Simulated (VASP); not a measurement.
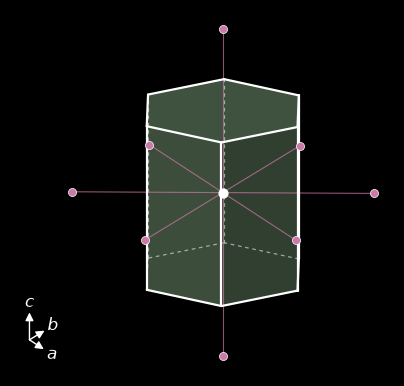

Crystal: SrAlGeH, a cell listed in the Materials Project, as set up for an electronic-structure calculation. The Wigner–Seitz cell of the crystal's lattice, with lines to the lattice points that define its faces. Geometry calculated from the standardised cell; symmetry tolerance 0.002 Å.

a = 4.266 Å, b = 4.266 Å, c = 4.967 Å, α = 90.00°, β = 90.00°, γ = 120.00°; space group No. 156, P3m1.

> Describe the polyhedron.

A hexagonal prism: 8 faces (6 with 4 edges, 2 with 6 edges), 18 edges, 12 vertices. Its volume is that of the primitive cell, 78.3 Å³.

> Which lattice vectors do the faces bisect?

| example | length (Å) | faces | edges of each | area (Å²) |
| --- | --- | --- | --- | --- |
| a + b | 4.27 | 6 | 4 | 12.2 |
| c | 4.97 | 2 | 6 | 15.8 |

The PBE single point behind this (4 atoms in its input) took 62 s (wall time) on one MPI rank of Intel Xeon Platinum 8488C (Sapphire Rapids). The command was `mpirun -np 1 vasp_std > vasp.out`. The host was shared with other jobs, which can slow a run.
